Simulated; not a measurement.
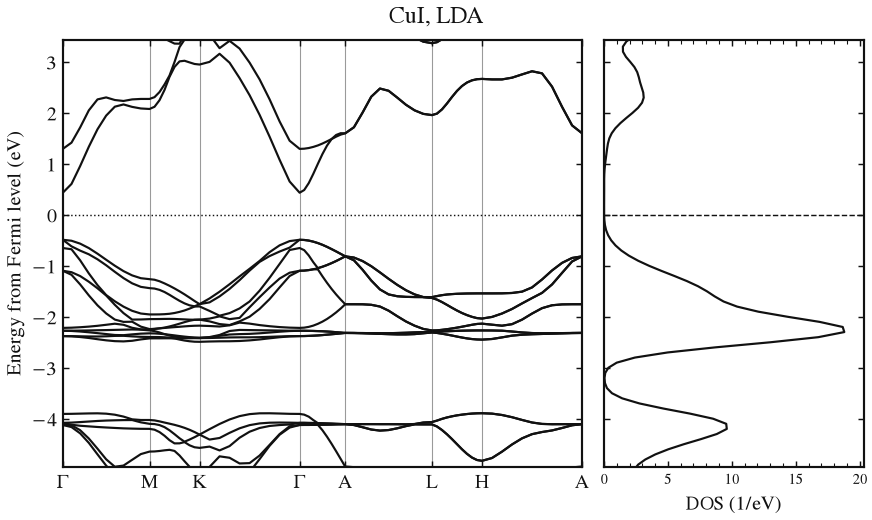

Band structure and density of states. Energies are counted from the Fermi level. The path runs straight from each named point to the next. The DOS curve is built from the levels of the k mesh with Gaussians 0.55 eV wide, which also blur the band edges; ripples of that width can come from the mesh.

System: wurtzite CuI, space group P6_3mc (No. 186), 4 atoms in the cell.

```xyz
4
Lattice="4.3100 0.0000 0.0000 -2.1550 3.7326 0.0000 0.0000 0.0000 7.0900" Properties=species:S:1:pos:R:3 pbc="T T T"
I     2.1550    1.2442    6.2747
I     0.0000    2.4884    2.7296
Cu    2.1550    1.2442    3.5450
Cu    0.0000    2.4884    0.0000
```

Level of theory: LDA, all-electron LAPW, no spin polarisation, no spin-orbit coupling, 7×7×4 k mesh, Fermi-Dirac smearing of 0.05 eV.

**Is there a gap? Give its size, its kind and where the band edges lie.**

The material is gapped. The gap along this path is 0.92 eV and direct: both edges lie at Γ.

**How many bands meet at the valence-band top?**

Two bands meet at the valence-band top at Γ: it is doubly degenerate (spin aside). The next level lies only 0.16 eV lower.

Spin-orbit coupling is left out, which matters for I. LDA, GGA and most meta-GGA functionals understate gaps. The cell is at −5 GPa in this functional. The usual form of CuI is zincblende.

Run time: a run of the LDA band structure behind this (4 atoms in its input) took 54 s (wall time) on 2 threads of Arm Neoverse V1, with a peak memory of 0.46 GiB. The command was `dft run input.yaml --threads 2 --pin off --max-ram 6144MiB --backend cpu --events-out ev --progress --plain --runs-dir out`. The host was shared with other jobs. The program was a development build.
